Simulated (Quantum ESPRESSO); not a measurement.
# A series of single points on Te

System: Te (Imma, 2 atoms in the cell).
Method: Kohn-Sham DFT of a periodic cell, PBE, SSSP 1.3 efficiency PBE, no spin polarisation (Quantum ESPRESSO 7.5).

The 7 runs differ only in the geometry, by an even scaling of the cell at fixed fractional positions. The structure derives from a Materials Project entry.

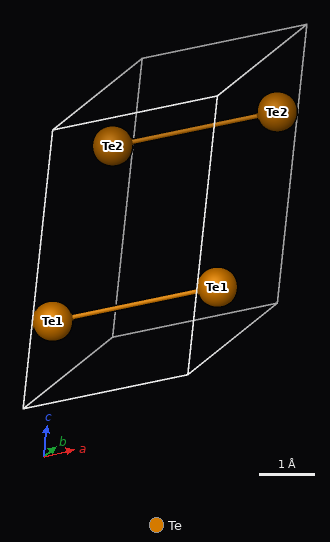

Figure 1. The structure of run 4 (ball-and-stick view of the reduced cell, seen slightly off an axis; atoms are numbered from 1 in the order of the input).

**Input of run 4**
```
&CONTROL
  calculation = 'scf'
  prefix = 'pwscf'
  outdir = './tmp'
  pseudo_dir = './pseudo'
  tprnfor = .true.
  tstress = .true.
  disk_io = 'nowf'
/
&SYSTEM
  ibrav = 0
  nat = 2
  ntyp = 1
  ecutwfc = 55
  ecutrho = 440
  nbnd = 12
  occupations = 'smearing'
  smearing = 'fd'
  degauss = 0.00367493
/
&ELECTRONS
  conv_thr = 4d-10
  electron_maxstep = 120
  mixing_beta = 0.5
/
ATOMIC_SPECIES
Te   127.6000 Te_pbe_v1.uspp.F.UPF
CELL_PARAMETERS angstrom
  -2.9577914636    3.8759656627    1.5351528885
   2.9577914636   -3.8759656627    1.5351528885
   2.9577914636    3.8759656627   -1.5351528885
ATOMIC_POSITIONS crystal
Te     0.0009290200    0.7509290200    0.2500000000
Te     0.9990709800    0.2490709800    0.7500000000
K_POINTS automatic
10 10 10 0 0 0
```

Command:
```bash
OMP_NUM_THREADS=1 mpirun -n 2 pw.x -nk 2 -in pw.in > pw.out
```

Lattice vectors (Å) and fractional positions of run 4:
```
  -2.957791    3.875966    1.535153
   2.957791   -3.875966    1.535153
   2.957791    3.875966   -1.535153
Te  0.000929  0.750929  0.250000
Te  0.999071  0.249071  0.750000
```

Run 2 differs from it as follows:
```diff
-  -2.9577914636    3.8759656627    1.5351528885
-   2.9577914636   -3.8759656627    1.5351528885
-   2.9577914636    3.8759656627   -1.5351528885
+  -2.9178164084    3.8235813268    1.5144050358
+   2.9178164084   -3.8235813268    1.5144050358
+   2.9178164084    3.8235813268   -1.5144050358
```

**Results, with one run withheld**

| run | volume per atom (Å³) | free energy per atom, from the lowest run given (meV) | pressure (GPa) |
| --- | --- | --- | --- |
| 1 | 33.087 | 29.52 | 3.88 |
| 2 | 33.791 | ? | ? |
| 3 | 34.495 | 5.82 | 1.60 |
| 4 | 35.199 | 0.93 | 0.64 |
| 5 | 35.903 | 0.00 | −0.21 |
| 6 | 36.607 | 2.59 | −0.96 |
| 7 | 37.311 | 8.31 | −1.63 |

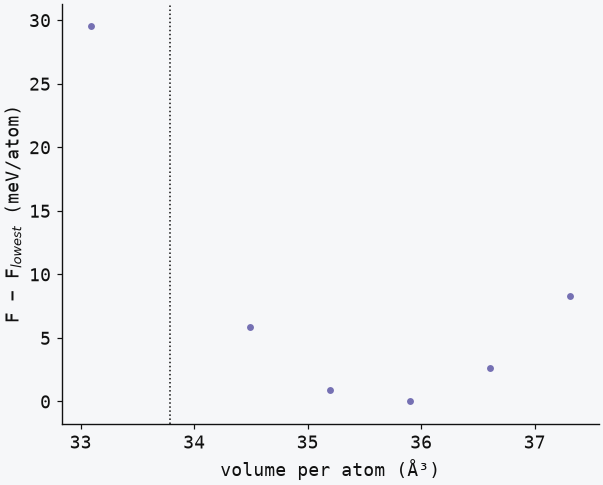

Figure 2. Free energy per atom of the runs given; the dotted line marks run 2.

What should run 2 give?

A cubic polynomial in V^(−2/3) (the Birch–Murnaghan form), fitted to the 6 runs given, misses them by under 0.01 meV per atom. With x = V^(−2/3) − 0.09278 Å⁻², it reads F = 0.31864 + 1465.9 x + 1.2461e+06 x² + 6.4432e+06 x³ (meV per atom). At run 2 it gives 15.16 meV per atom, and the run itself gives 15.16. The slope of the fit gives a pressure −dF/dV of 2.67 GPa there, and the run prints 2.67 GPa. The fit has its minimum at 35.726 Å³ per atom, where V d²F/dV² gives 41.8 GPa. Cell shape and fractional positions are held, so this is the stiffness under even scaling; the relaxed bulk modulus wasn't computed and can be far lower in a crystal of layers, chains or molecules like this one.

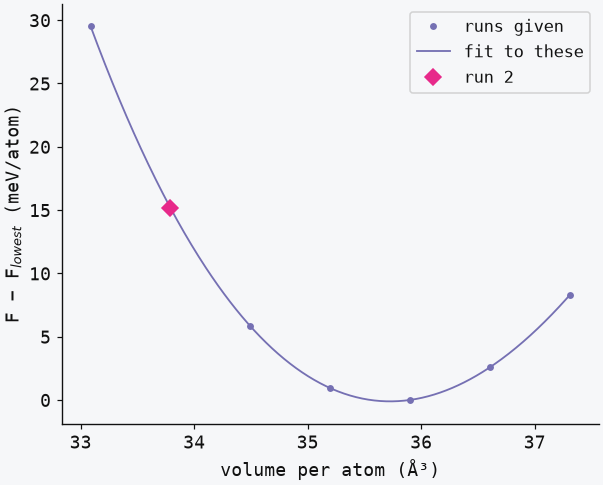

Figure 3. The fit and the withheld run.

**Some lines of the output (run 2)**
```
[...]
     unit-cell volume          =     456.0652 (a.u.)^3
     number of k points=   171  Fermi-Dirac smearing, width (Ry)=  0.0037
     total energy              =     -52.97366001 Ry
     total energy              =     -52.97416892 Ry
     total energy              =     -52.97428353 Ry
     total energy              =     -52.97429609 Ry
     total energy              =     -52.97429830 Ry
     total energy              =     -52.97429852 Ry
     the Fermi energy is     5.7641 ev
!    total energy              =     -52.97429859 Ry
     The total energy is F=E-TS. E is the sum of the following terms:
     Computing stress (Cartesian axis) and pressure
          total   stress  (Ry/bohr**3)                   (kbar)     P=       26.74
```

Time and hardware: 7 timed runs behind this (PBE single point; inputs of 2 atoms) took 69 to 78 s of wall time each (median 77 s), on 2 MPI ranks of Arm Neoverse V1. The hosts were shared with other jobs, which can slow a run.
